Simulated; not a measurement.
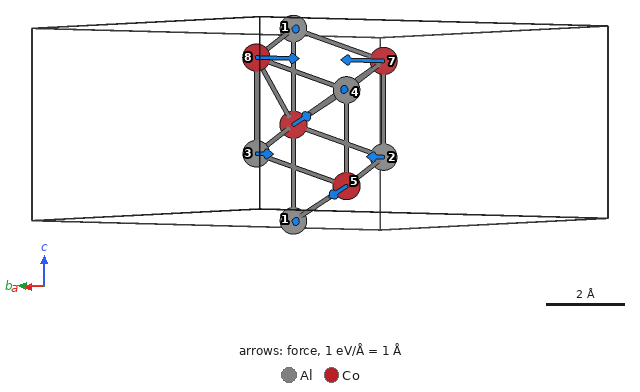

Starting geometry of a wire of composition AlCo with the computed forces as blue arrows. Style: ball-and-stick. Shown: the cell of the calculation, with the vacuum cut short, from a free direction.

Case: wire along [1 1 1], 8 atoms a period.

Method: DFT PBE, scalar-relativistic, plane waves, PAW. Set-up: plane-wave cutoff 420 eV; k-point mesh 1 × 1 × 11; occupations gaussian; smearing width 0.05 eV; no spin polarisation; cell relaxed at fixed a, b, alpha, beta, gamma; force threshold 0.02 eV/Å; at most 45 steps.

**Is this structure relaxed? If not, where do the atoms go?**

It isn't relaxed: the largest force vector, on Co atoms, is 1.38 eV/Å. The final displacements follow the starting forces only in part (cosine between the two patterns 0.55). Over 6 accepted moves (7 points after the start) the energy falls by 1.182 eV per cell of the calculation. Largest force component: 1.4 eV/Å at the start, 0.016 eV/Å at the end. At 1 point the geometry stayed and the basis and grid were re-selected for the new cell (energy shift of 2.3 meV per cell of the calculation at most each time). The largest moves relative to the structure's centre, 0.46 Å, are those of Al atoms. Largest moves by element: Al 0.46 Å, Co 0.42 Å. Along the periodic axis the drawn cell goes c 4.940 → 4.707 Å (−4.7 %). Near-neighbour distances that change, for instance: Co–Co 2.852 → 2.299 Å, Al–Co 2.470 → 2.367 Å, Al–Co 2.470 → 2.566 Å, Al–Co 2.470 → 2.411 Å. Bond angles that change, for instance: Co–Al–Co 109.5° → 81.2°, Al–Co–Al 70.5° → 98.8°, Co–Al–Co 109.5° → 83.5°.

Limits of the set-up: the k-point mesh may be coarse for a cell with partly filled bands.

The PBE cell relaxation behind this (8 atoms in its input) took 28 s of wall time on 4 threads of Intel Xeon 6975P-C (Granite Rapids), with a peak memory of 1.3 GiB. The command was `dft run input.yaml --threads 4 --pin off --max-ram 11264MiB --backend cpu --events-out ev --progress --plain --runs-dir out`. The host was shared, and the program was a development build.
